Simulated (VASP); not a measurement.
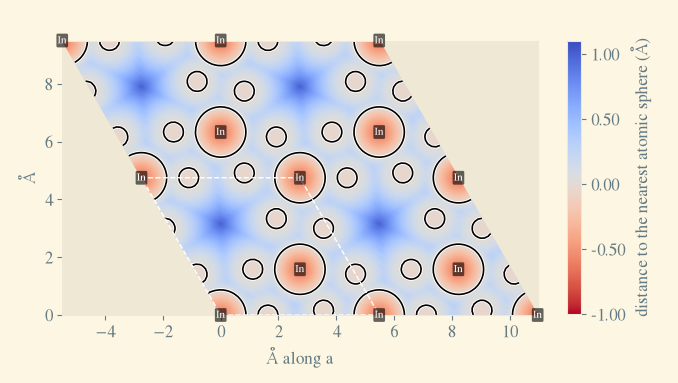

Map of the distance to the nearest atomic sphere in In₂O₃ in space group R-3c, computed on the section z = 0.167 (parallel to a and b; the dashed line is one cell). The black line marks the spheres' surfaces; positive values are empty space; unlabelled circles belong to atoms above or below the section.

Hard-sphere model; Shannon crystal radii (six-coordinate where tabulated): In 0.94 Å, O 1.26 Å.

Origin of the cell: an entry of the Crystallography Open Database, as set up for an electronic-structure calculation.

```
In O
1.0
     5.48700    0.00000    0.00000
    -2.74350    4.75188    0.00000
     0.00000    0.00000   14.51000
In O
12 18
Direct
  0.66667 0.33333 0.19064
  0.33333 0.66667 0.30936
  0.00000 0.00000 0.14269
  0.33333 0.66667 0.02398
  0.33333 0.66667 0.52398
  0.00000 0.00000 0.64269
  0.66667 0.33333 0.47602
  0.00000 0.00000 0.35731
  0.00000 0.00000 0.85731
  0.66667 0.33333 0.97602
  0.33333 0.66667 0.80936
  0.66667 0.33333 0.69064
  0.96467 0.63133 0.08333
  0.66667 0.03533 0.08333
  0.36867 0.33333 0.08333
  0.70200 0.70200 0.25000
  0.00000 0.29800 0.25000
  0.29800 0.00000 0.25000
  0.63133 0.96467 0.41667
  0.33333 0.36867 0.41667
  0.03533 0.66667 0.41667
  0.36867 0.03533 0.58333
  0.66667 0.63133 0.58333
  0.96467 0.33333 0.58333
  0.29800 0.29800 0.75000
  0.00000 0.70200 0.75000
  0.70200 0.00000 0.75000
  0.03533 0.36867 0.91667
  0.33333 0.96467 0.91667
  0.63133 0.66667 0.91667
```

### Where is the largest hole in this section, and how large is it?

At 0.333, 0.667, 0.167 (fractional), where the distance reaches 1.02 Å; it is enclosed by 6 O + 2 In. It is the largest hole of the crystal.

### How much of the crystal lies outside the spheres?

About 49 % of the cell's volume, and 73 % of this section's area.

### What can pass through?

The largest sphere that fits anywhere has a diameter of 2.04 Å; the largest that can travel through the crystal, about 1.2 Å.

Time and hardware: the PBE single point behind this (10 atoms in its input) needed 2.5 min (wall time) on one MPI rank of Intel Xeon 6975P-C (Granite Rapids). Command: `mpirun -np 1 vasp_std > vasp.out`. The host was shared with other jobs, which can slow a run.
